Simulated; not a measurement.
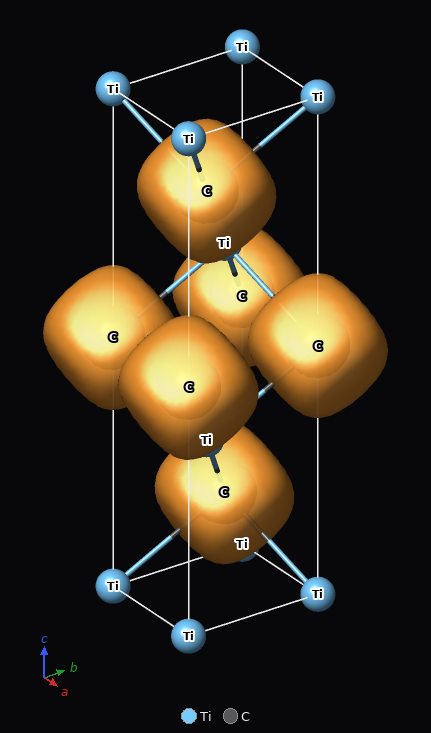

Figure. TiC. Isosurface of the electron localisation function at 0.65 (orange), seen slightly off an axis. Core shells and regions of very low density are left out. Sticks mark near contacts.

Space group R-3m; changed on purpose from its base cell (equal xy, yz and zx shear strains of +1 %, PAW files); computed without spin polarisation.

Computed with DFT, PBE, PAW with the program's default frozen-core files, scalar-relativistic.

In a PAW calculation such maps are meaningful between the atoms, not at the nuclei.

Question: Describe the localisation domains.

Answer: The ELF exceeds this value in three regions wrapped around C (the valence shell of each), counted in one cell of 6 atoms. Any copies at cell faces, edges or corners count once.

Values along some short contacts:
Ti–C (2.16 Å): the ELF peaks at about 0.80 in the valence shell of C, 0.7 Å from its nucleus, and is about 0.30 at the midpoint.

Question: Metal or insulator at this level of theory?

Answer: It is metallic or semimetallic at this level of theory: no gap opens.

The run behind this (2 atoms in its input) took 7.9 s (wall time) on one thread of Arm Neoverse V2, with a peak memory of 0.4 GiB. The command was `dft run input.yaml --threads 1 --pin off --max-ram 3072MiB --backend cpu --events-out ev --progress --plain --runs-dir out`. The host was shared, and the program was a development build.
